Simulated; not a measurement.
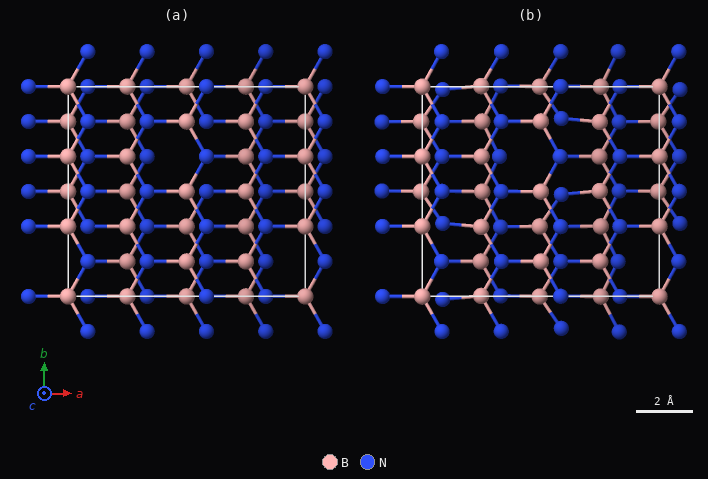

The structure of a defect cell of composition B11N12 before (left) and after (right) a relaxation, at one scale.

A ball-and-stick model of the conventional cell (2 times the calculation's cell), seen along the c axis. Lengths and directions refer to the drawn axes.

Case: B vacancy, atoms relaxed.

Theory: DFT PBEsol, scalar-relativistic, plane waves, PAW.

Input
```yaml
crystal:
  lattice:
    - [-3.7562920096, 3.6144936715, -3.4815292169]
    - [3.7562920096, 3.6144936715, -3.4815292169]
    - [0.0, -1.4457974686, -6.9630584338]
  atoms:
    - { symbol: B, position: [0.5834274096, 0.916760743, 0.2504703814] }
    - { symbol: B, position: [0.8334274096, 0.166760743, 0.5004703814] }
    - { symbol: B, position: [0.5000940763, 0.5000940763, 0.5004703814] }
    - { symbol: B, position: [0.2500940763, 0.2500940763, 0.2504703814] }
    - { symbol: B, position: [9.40763e-05, 9.40763e-05, 0.0004703814] }
    - { symbol: B, position: [0.7500940763, 0.7500940763, 0.7504703814] }
    - { symbol: B, position: [0.666760743, 0.3334274096, 0.0004703814] }
    - { symbol: B, position: [0.416760743, 0.0834274096, 0.7504703814] }
    - { symbol: B, position: [0.916760743, 0.5834274096, 0.2504703814] }
    - { symbol: B, position: [0.3334274096, 0.666760743, 0.0004703814] }
    - { symbol: B, position: [0.0834274096, 0.416760743, 0.7504703814] }
    - { symbol: "N", position: [0.3334643404, 0.000131007, 0.3339883686] }
    - { symbol: "N", position: [0.750131007, 0.0834643404, 0.0839883686] }
    - { symbol: "N", position: [0.000131007, 0.3334643404, 0.3339883686] }
    - { symbol: "N", position: [0.6667976737, 0.6667976737, 0.3339883686] }
    - { symbol: "N", position: [0.4167976737, 0.4167976737, 0.0839883686] }
    - { symbol: "N", position: [0.1667976737, 0.1667976737, 0.8339883686] }
    - { symbol: "N", position: [0.9167976737, 0.9167976737, 0.5839883686] }
    - { symbol: "N", position: [0.8334643404, 0.500131007, 0.8339883686] }
    - { symbol: "N", position: [0.5834643404, 0.250131007, 0.5839883686] }
    - { symbol: "N", position: [0.0834643404, 0.750131007, 0.0839883686] }
    - { symbol: "N", position: [0.500131007, 0.8334643404, 0.8339883686] }
    - { symbol: "N", position: [0.250131007, 0.5834643404, 0.5839883686] }
basis:
  ecutwfc: 420
kpoints:
  mp_grid: { grid: [4, 4, 4] }
hamiltonian:
  xc: pbesol
scf:
  occupations: { method: gaussian, width: 0.05 }
output:
  forces: true
  stress: true
  eigenvalues: true
  write_density: true
  write_potential: true
  elf: true
  volumetric_format: npy
relax:
  adjacent_minimum: "off"
  f_tol: 0.02
  max_steps: 50
```

Launched with:
```bash
dft run input.yaml --threads 4 --pin off --max-ram 9216MiB --backend cpu --events-out ev --progress --plain --runs-dir out
```

Q: Describe what moved and what it gained.

A: After 5 accepted moves (6 points after the start) the energy has fallen by 0.447 eV per cell of the calculation. The largest force component goes from 2.1 to 0.0073 eV/Å. The line search rejected the trial step at point 3 of the run, counted from 0. The largest moves, 0.12 Å, are those of N18 and N23. N23 goes roughly along [1 3 1]. Largest moves by element: N 0.12 Å, B 0.04 Å. The cell stays as it was. Among the contacts that change: B2–N18 1.446 → 1.391 Å, B11–N23 1.446 → 1.409 Å, B1–N13 1.446 → 1.469 Å, B11–N17 1.446 → 1.465 Å. Among the angles between lasting bonds that change: B2–N18–B6 120.0° → 130.0°, N20–B3–N23 120.0° → 113.6°, B1–N12–B4 120.0° → 126.2°. Cost: 100 s on 4 threads of Arm Neoverse V1, on a shared host, peak memory 0.84 GiB.

Limits of the set-up: the cell has an odd number of electrons but was run without spin polarisation; the periodic images lie only 6.3 Å apart, so the values are limited by the cell's size.
